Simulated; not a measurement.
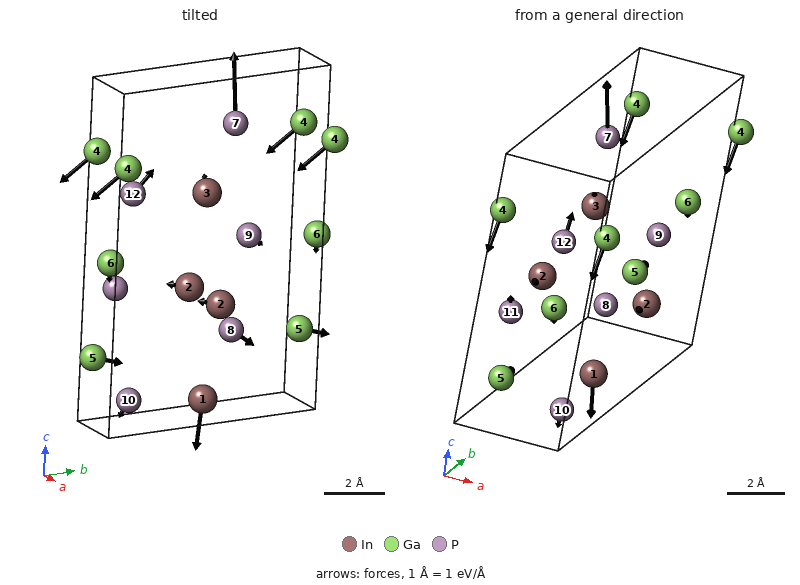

Drawn in the spheres-only manner and seen slightly off an axis and from a general direction. One simulation cell is outlined, and atoms on its boundary appear in each equivalent place. The arrows are the computed forces on the atoms.

System: InGaP$_{2}$. Results below were computed with an electronic-structure code, DFT r2SCAN, scalar-relativistic, plane waves, PAW; the settings were an energy cutoff of 500 eV, 7×4×3 k-points, Gaussian smearing of 0.05 eV, no spin polarisation.

Are the atoms in equilibrium?

Answer. No. The atoms still feel forces of up to about 2 eV/Å, far above a usual threshold of 0.01 to 0.03 eV/Å.

On which atom is the force largest?

Answer. P7, about 2 eV/Å.

The cell started as a structure listed in the Materials Project. The cell was then strained or its atoms displaced on purpose. It went into a calculation with the program.

Run time: the r2SCAN single point behind this (12 atoms in its input) took 56 s of wall time on 2 threads of Intel Xeon 6975P-C (Granite Rapids), with a peak memory of 1.6 GiB. The host was shared, and the program was a development build.
